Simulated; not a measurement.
Consider HfTe$_{3}$.

The calculation's input:

```
crystal:
  lattice:
    - [5.946753, 0.0, 0.0]
    - [0.0, 3.984508, 0.0]
    - [-1.419106, 0.0, 10.321598]
  atoms:
    - { symbol: Hf, position: [0.287255, 0.75, 0.159025] }
    - { symbol: Hf, position: [0.712745, 0.25, 0.840975] }
    - { symbol: Te, position: [0.438649, 0.75, 0.679974] }
    - { symbol: Te, position: [0.561351, 0.25, 0.320026] }
    - { symbol: Te, position: [0.762624, 0.75, 0.04953] }
    - { symbol: Te, position: [0.237376, 0.25, 0.95047] }
    - { symbol: Te, position: [0.902356, 0.75, 0.673329] }
    - { symbol: Te, position: [0.097644, 0.25, 0.326671] }
kpoints:
  mp_grid:
    grid: [5, 7, 3]
    shift: [0.0, 0.0, 0.0]
hamiltonian:
  xc: pbesol
  pseudopotentials:
    kind: paw
scf:
  occupations:
    method: fermi_dirac
output:
  write_density: true
  volumetric_format: npy
  populations: true
  elf: true
  dos:
    de: 0.05
    projected: true
```

Command:

```sh
python report_hfte3.py
```

Below, planes, directions and counts refer to the conventional cell (a = 5.95 Å, b = 3.98 Å, c = 10.42 Å, α = 90.00°, β = 97.83°, γ = 90.00°).

Space group P2₁/m; a structure from a database of computed crystals, not necessarily the ambient phase.

Theory: DFT PBEsol, plane waves, PAW.

Q: Predict the valence pseudo-density and electron localisation function between the atoms.

A: Te–Te (2.77 Å): ρ is about 0.41 e/Å³ halfway; the ELF reaches about 0.50 near the midpoint.
Hf–Te (3.17 Å): ρ at the midpoint is about 0.22 e/Å³; the ELF peaks at about 0.80 in the valence shell of Te, 1.3 Å from its nucleus, and is about 0.60 at the midpoint.

Q: Does the calculation make it a metal, or give it a gap?

A: It has no gap at the Fermi level in this calculation.

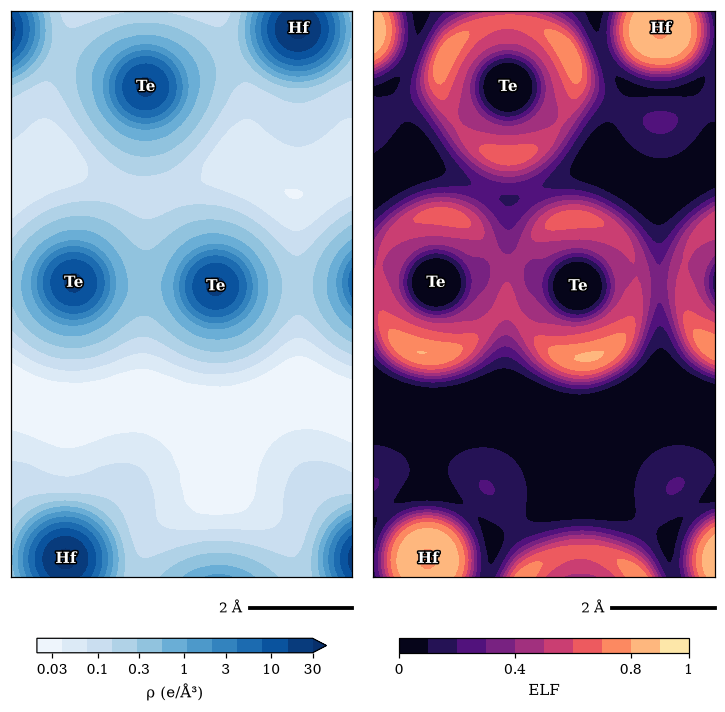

Computed valence pseudo-density and electron localisation function on the (010) plane of the conventional cell, in this order. 

The run behind this (8 atoms in its input) took 58 s of wall time on one thread of Arm Neoverse V1. The host was shared, so the time is rough. The program was a development build.
